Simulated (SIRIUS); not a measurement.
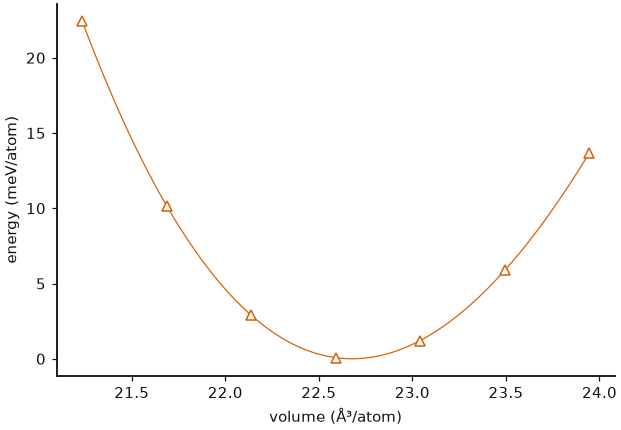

The figure shows the energy against volume.

How it was computed, with SIRIUS 7.12.0: plane-wave DFT, no spin polarisation; energies at scaled volumes of the given cell, shape and fractions fixed, counted from the fit's minimum, third-order Birch-Murnaghan fit. Level: PBEsol.

Q: For which of these solids was it computed?
A. Te, P3_121 (No. 152)
B. GaAs, F-43m (No. 216)
C. MgSe, Fm-3m (No. 225)

A: B, GaAs: energy from 0.06 meV/atom to 22.46 meV/atom, V0 22.68 Å³/atom, B0 68.8 GPa. The others give: Te, energy from 0.09 meV/atom to 27.84 meV/atom, V0 33.38 Å³/atom, B0 51.6 GPa; MgSe, energy from 0.01 meV/atom to 16.37 meV/atom, V0 20.25 Å³/atom, B0 64.7 GPa.

For Te, limits of the calculation: the atomic fractions, and in a volume scan the shape, are frozen while scaling, which makes layered, chain and framework solids too stiff.

Run times: 3 timed runs behind this (PBEsol equation of state; inputs of 2 to 3 atoms) needed 5.2 to 11 min of wall time each, on 1 to 4 threads of various AMD EPYC and Intel Xeon processors. The hosts were shared with other jobs.
